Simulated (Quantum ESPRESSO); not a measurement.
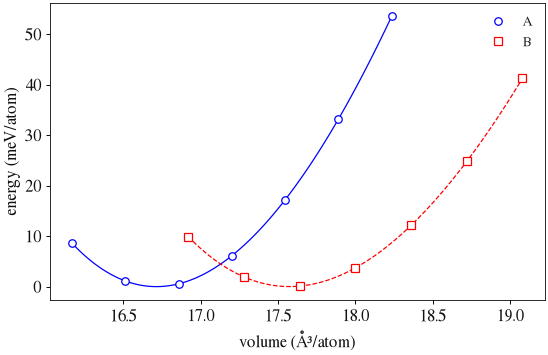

The figure compares two calculations of the energy against volume, each curve from its own zero. The first is for Al₂Pt, space group Fm-3m (No. 225).

The cell holds 3 atoms.

Method: plane-wave DFT, no spin polarisation; energies at scaled volumes of the given cell, shape and fractions fixed, counted from the fit's minimum, third-order Birch-Murnaghan fit (Quantum ESPRESSO 7.5). Level: LDA.

```csv
setting,value
k mesh,8×8×8
occupations,Fermi–Dirac
smearing width,0.05 eV
potentials,GBRV 1.5 LDA
wave cutoff,612.3 eV
density cutoff,4898 eV
```

In the second, Pt is replaced by Au on all its sites, which gives Al₂Au in the same structure.

Which of A and B is the second calculation, and what did the change do?

Answer. B. The equilibrium volume rises from 16.71 to 17.57 Å³/atom (+5.1 %) and the bulk modulus falls from 146 to 121 GPa (−17 %).

For both, limits of the calculation: spin-orbit coupling left out, heavy elements.

V0 and the bulk modulus come from third-order Birch–Murnaghan fits.

Of two timed runs behind this (LDA equation of state; inputs of 3 atoms), the shorter needed 89 s of wall time and the longer 93 s, on 2 MPI ranks of Arm Neoverse V1 or Intel Xeon 6975P-C (Granite Rapids). Launch command: `OMP_NUM_THREADS=1 mpirun -n 2 pw.x -nk 2 -in pw.in > pw.out`. The hosts were shared, so the times are rough.
